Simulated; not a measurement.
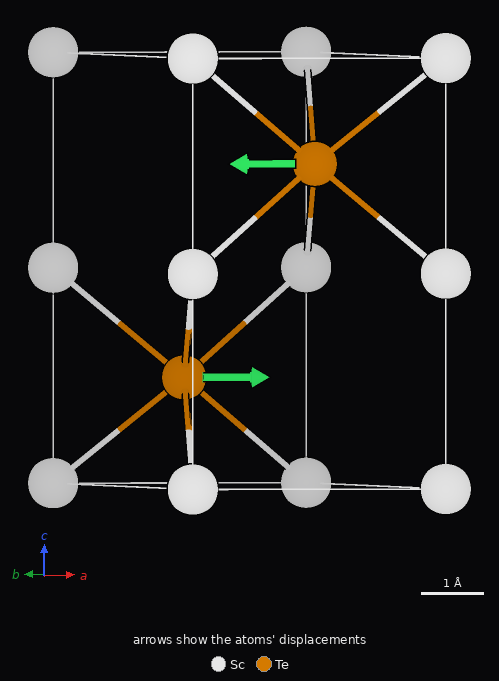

The lowest optical mode of a crystal of ScTe, space group P6₃/mmc (No. 194), at the zone centre. The green arrows are the displacements of the atoms (eigenvector over the root of the mass), of arbitrary overall length and sign. The picture is a ball-and-stick view of the cell of the calculation, seen from a free direction.

Theory: DFT PBE, scalar-relativistic, plane waves, PAW.

Input file:
```yaml
crystal:
  lattice:
    - [4.1230192219, 0.0, 0.0]
    - [-2.061509611, 3.5706393865, 0.0]
    - [0.0, 0.0, 7.0134604793]
  atoms:
    - { symbol: Sc, position: [0.0, 0.0, 0.0] }
    - { symbol: Sc, position: [0.0, 0.0, 0.5] }
    - { symbol: Te, position: [0.3333333333, 0.6666666667, 0.25] }
    - { symbol: Te, position: [0.6666666667, 0.3333333333, 0.75] }
basis:
  ecutwfc: 420
kpoints:
  mp_grid: { grid: [12, 12, 8] }
hamiltonian:
  xc: pbe
scf:
  occupations: { method: fermi_dirac, width: 0.15 }
output:
  eigenvalues: true
phonons:
  method: dfpt
  eigenvectors: true
  qmesh: [2, 2, 1]
  temperatures: { t_max: 1000, t_step: 100 }
  qpath:
    path:
      - [[0.0, 0.0, 0.0], [0.5, 0.0, 0.0], [0.33333333, 0.33333333, 0.0], [0.0, 0.0, 0.0], [0.0, 0.0, 0.5], [0.5, 0.0, 0.5], [0.33333333, 0.33333333, 0.5], [0.0, 0.0, 0.5]]
      - [[0.5, 0.0, 0.5], [0.5, 0.0, 0.0]]
      - [[0.33333333, 0.33333333, 0.5], [0.33333333, 0.33333333, 0.0]]
    npoints: 8
```

Launched with:
```bash
dft run input.yaml --threads 1 --pin off --max-ram 2560MiB --backend cpu --events-out ev --progress --plain --runs-dir out
```

The frequencies depend somewhat on the k-mesh and the smearing.

> Is the structure stable against all modes at this point?

Yes: this softest mode has a real frequency, and so have all others here. That speaks for this wave vector alone: the rest of the zone isn't judged here. This is the E₂g mode (doubly degenerate; one member of the set is drawn) at 113 cm⁻¹, the lowest optical level, Raman-active by symmetry. The Sc atoms stay at rest; atoms of one kind move against one another, with no net shift of their sublattice.

Time and hardware: the PBE phonon run behind this needed 15 min on one thread of AMD EPYC 9R45 (Zen 5), with a peak memory of 2.3 GiB. The host was shared, and the program was a development build.
